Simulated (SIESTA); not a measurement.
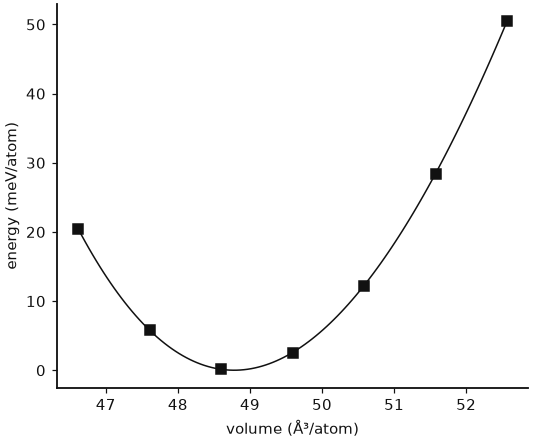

The figure shows the energy against volume for WS₂, space group P-6m2 (No. 187).

The given structure:
```
CELL_PARAMETERS angstrom
3.18352 0.00000 0.00000
-1.59176 2.75701 0.00000
0.00000 0.00000 16.95058
ATOMIC_POSITIONS crystal
W 0.00000 0.00000 0.00000
S 0.33333 0.66667 0.09200
S 0.33333 0.66667 0.90800
```

Method: DFT in numerical atomic orbitals with pseudopotentials, no spin polarisation; energies at scaled volumes of the given cell, shape and fractions fixed, counted from the fit's minimum, third-order Birch-Murnaghan fit (SIESTA 5.4.2). Level: LDA.

- k mesh: 10×10×2
- occupations: Fermi–Dirac
- smearing width: 0.05 eV
- potentials: PseudoDojo 0.4 standard, converted to PSML, two zetas on semicore shells
- program settings: basis DZP, mesh cutoff 800 Ry

This calculation gives: equilibrium volume 48.78 Å³/atom and bulk modulus 62.9 GPa.

Now the level changes from LDA to PBEsol. Predict the effect.

The equilibrium volume rises from 48.78 to 49.71 Å³/atom (+1.9 %) and the bulk modulus falls from 62.9 to 60.4 GPa (−4.0 %).

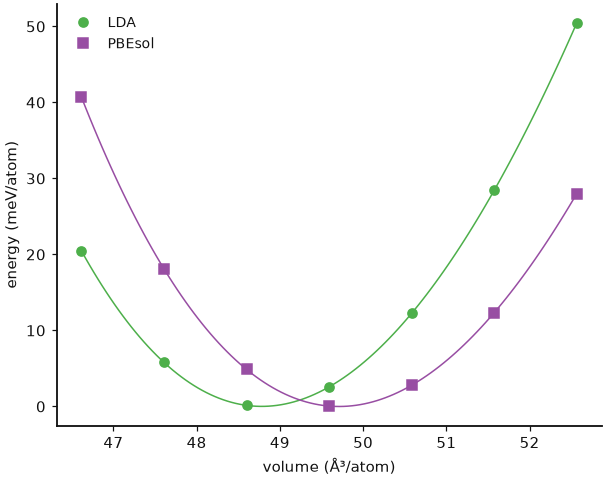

The two results together.

For both, limits of the calculation: mulliken charges mean little with such far-reaching orbitals; short basis over semicore shells; the atomic fractions, and in a volume scan the shape, are frozen while scaling, which makes layered, chain and framework solids too stiff.

V0 and the bulk modulus come from third-order Birch–Murnaghan fits.

Wall times with 3 atoms in the input: PBEsol single point (7 runs), 32 to 34 s each; LDA single point (7 runs), 41 to 43 s each; PBEsol equation of state, 3.8 min; LDA equation of state, 4.9 min. They ran on one thread of Arm Neoverse V2 or Intel Xeon Platinum 8375C (Ice Lake). This isn't a like-for-like benchmark. The hosts were shared with other jobs, which can slow a run.
